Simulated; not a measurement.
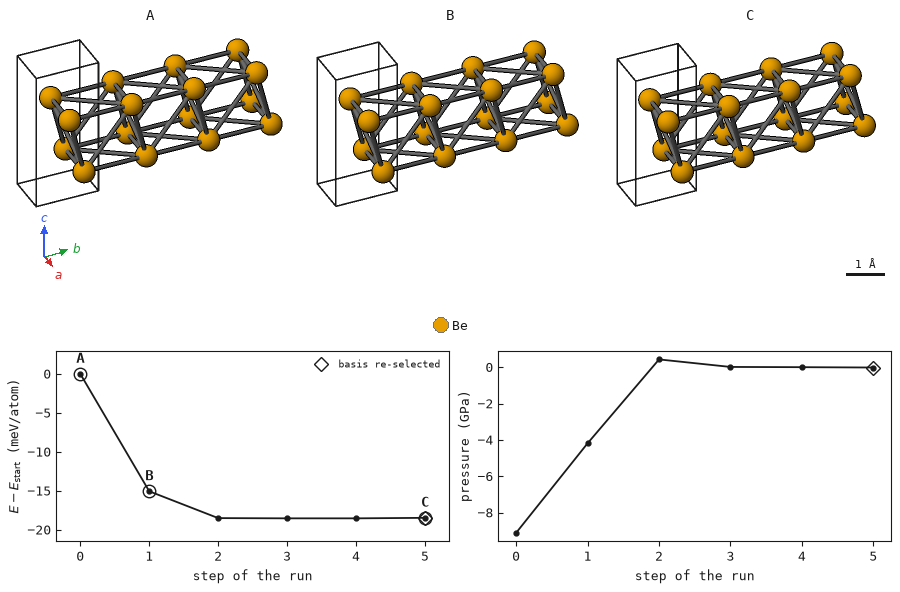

Frames of a relaxation of crystalline Be (set up in P6_3/mmc), marked on the history of the run. The picture is a ball-and-stick view of the cell of the calculation, repeated 2 × 4 × 1 with one cell outlined, seen slightly off an axis.

The run lets cell and atoms move.

The calculation used Kohn-Sham DFT of a periodic cell, PBEsol with D3(BJ), built-in PAW.

Input
```yaml
crystal:
  lattice:
    - [2.2853, 0.0, 0.0]
    - [-1.14265, 1.9791278553, 0.0]
    - [0.0, 0.0, 3.5842]
  atoms:
    - { symbol: Be, position: [0.6666666667, 0.3333333333, 0.75] }
    - { symbol: Be, position: [0.3333333333, 0.6666666667, 0.25] }
hamiltonian:
  xc: pbesol
  pseudopotentials: { kind: paw }
  dispersion: d3bj
kpoints:
  mp_grid: { grid: [13, 13, 8] }
scf:
  occupations: { method: fermi_dirac, width: 0.05 }
output:
  forces: true
  stress: true
  eigenvalues: true
  write_density: true
  write_potential: true
  elf: true
  volumetric_format: npy
relax:
  f_tol: 0.01
  max_steps: 40
  cell: { stress_tol: 0.05 }
```

Command:
```bash
dft run input.yaml --threads 2 --pin off --max-ram 5632MiB --backend cpu --events-out ev --progress --plain --runs-dir out
```

Question: Describe the path.

Answer: Over 4 accepted moves (5 points after the start) the energy falls by 18.5 meV per atom. All forces vanish by symmetry, so only the cell relaxes. Pressure: −9.11 GPa at the start and −0.02 GPa at the end. The SCF was repeated once at an unchanged geometry on a basis and grid sized afresh for the cell, which shifted the energy by 0.1 meV per atom at most. No atom moves by more than 0.005 Å relative to the cell. Cell: a = b 2.285 → 2.225 Å (−2.6 %), c 3.584 → 3.495 Å (−2.5 %). Volume −7.6 %. Among the contacts that change: Be–Be 2.285 → 2.225 Å, Be–Be 2.225 → 2.169 Å. The space group stays P6_3/mmc (No. 194). The run took 3 s on 2 threads of Arm Neoverse V1, with other jobs on the host, peak memory 0.27 GiB. Energy changes below include the shifts from bases selected anew. From step 0 to 1: volume −4.4 %, energy −15.1 meV per atom. From step 1 to 5: volume −3.3 %, energy −3.4 meV per atom.

| step | E − E(0), meV/atom | pressure, GPa | volume, Å³/atom | note |
| --- | --- | --- | --- | --- |
| 0 | 0.00 | -9.11 | 8.105 |  |
| 1 | -15.06 | -4.19 | 7.748 |  |
| 2 | -18.51 | 0.43 | 7.467 |  |
| 3 | -18.54 | 0.01 | 7.491 |  |
| 4 | -18.54 | 0.00 | 7.492 |  |
| 5 | -18.47 | -0.02 | 7.492 | same geometry, new basis |
